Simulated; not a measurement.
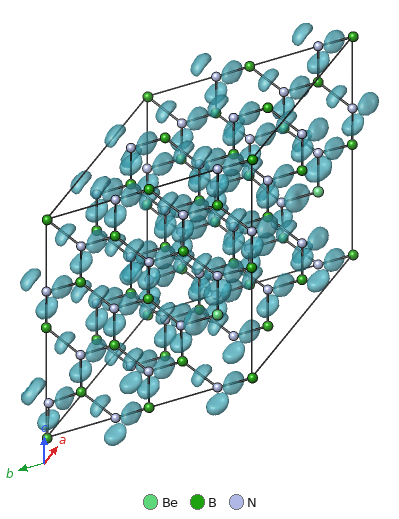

*BeB₂₃N₂₄ (cell charge +1, with a compensating background) (cell with a defect). Isosurface of the electron localisation function at 0.85 (cyan), seen at an oblique angle. Core shells and regions of very low density are left out. Sticks mark near contacts.*

The calculation used an electronic-structure code, DFT PBE, scalar-relativistic, plane waves, PAW.

Core electrons are frozen (PAW), and the valence fields are smoothed inside the atomic spheres.

```cif
data_structure
_symmetry_space_group_name_H-M 'P 1'
_symmetry_Int_Tables_number 1
_cell_length_a 8.3612
_cell_length_b 8.7023
_cell_length_c 8.7023
_cell_angle_alpha 120.000
_cell_angle_beta 90.000
_cell_angle_gamma 90.000
_cell_volume 548.36
loop_
_atom_site_label
_atom_site_type_symbol
_atom_site_fract_x
_atom_site_fract_y
_atom_site_fract_z
_atom_site_occupancy
Be1 Be 0.00000 0.16667 0.33333 1
B1 B 0.00000 0.66851 0.33333 1
B2 B 0.00000 0.50328 0.49940 1
B3 B 0.00000 0.33274 0.66995 1
B4 B 0.00000 0.16667 0.83517 1
B5 B 0.00000 0.00060 0.50388 1
B6 B 0.00000 0.83333 0.66667 1
B7 B 0.00000 0.66483 0.83149 1
B8 B 0.00000 0.50000 0.00000 1
B9 B 0.00000 0.33721 0.16726 1
B10 B 0.00000 0.99612 0.99672 1
B11 B 0.00000 0.83005 0.16279 1
B12 B 0.50000 0.00002 0.16668 1
B13 B 0.50000 0.50000 0.16669 1
B14 B 0.50000 0.33332 0.33333 1
B15 B 0.50000 0.16667 0.49998 1
B16 B 0.50000 0.00002 0.66667 1
B17 B 0.50000 0.83338 0.33333 1
B18 B 0.50000 0.66665 0.49998 1
B19 B 0.50000 0.49995 0.66662 1
B20 B 0.50000 0.33331 0.83332 1
B21 B 0.50000 0.16667 0.00005 1
B22 B 0.50000 0.83333 0.83335 1
B23 B 0.50000 0.66668 0.00000 1
N1 N 0.00000 0.98857 0.15524 1
N2 N 0.00000 0.50264 0.16610 1
N3 N 0.00000 0.34476 0.33333 1
N4 N 0.00000 0.16667 0.51143 1
N5 N 0.00000 0.99943 0.66931 1
N6 N 0.00000 0.83384 0.33333 1
N7 N 0.00000 0.66987 0.50057 1
N8 N 0.00000 0.49949 0.66616 1
N9 N 0.00000 0.33390 0.83654 1
N10 N 0.00000 0.16667 0.00051 1
N11 N 0.00000 0.83069 0.83013 1
N12 N 0.00000 0.66346 0.99736 1
N13 N 0.50000 0.16667 0.16667 1
N14 N 0.50000 0.66667 0.16667 1
N15 N 0.50000 0.50001 0.33333 1
N16 N 0.50000 0.33333 0.50000 1
N17 N 0.50000 0.16667 0.66667 1
N18 N 0.50000 0.00000 0.33333 1
N19 N 0.50000 0.83334 0.50000 1
N20 N 0.50000 0.66666 0.66666 1
N21 N 0.50000 0.50000 0.83333 1
N22 N 0.50000 0.33333 0.00000 1
N23 N 0.50000 0.00000 0.83334 1
N24 N 0.50000 0.83333 0.99999 1
```

### Describe the localisation domains.

The surface consists of three regions between bonded Be–N atoms and 69 regions between bonded B–N atoms, counted in one cell of 48 atoms. Any copies at cell faces, edges or corners count once.

Values along the shortest contacts:
B–N (1.41 Å): the ELF peaks at about 0.90 between the atoms. Be–N (1.55 Å): the ELF peaks at about 0.95 between the atoms.

Cost: the PBE relaxation behind this (48 atoms in its input) took 30 s (wall time) on 4 threads of Arm Neoverse V2, with a peak memory of 1.8 GiB. Launch command: `dft run input.yaml --threads 4 --pin off --max-ram 6144MiB --backend cpu --events-out ev --progress --plain --runs-dir out`. The host was shared, so the time is rough. The program was a development build.
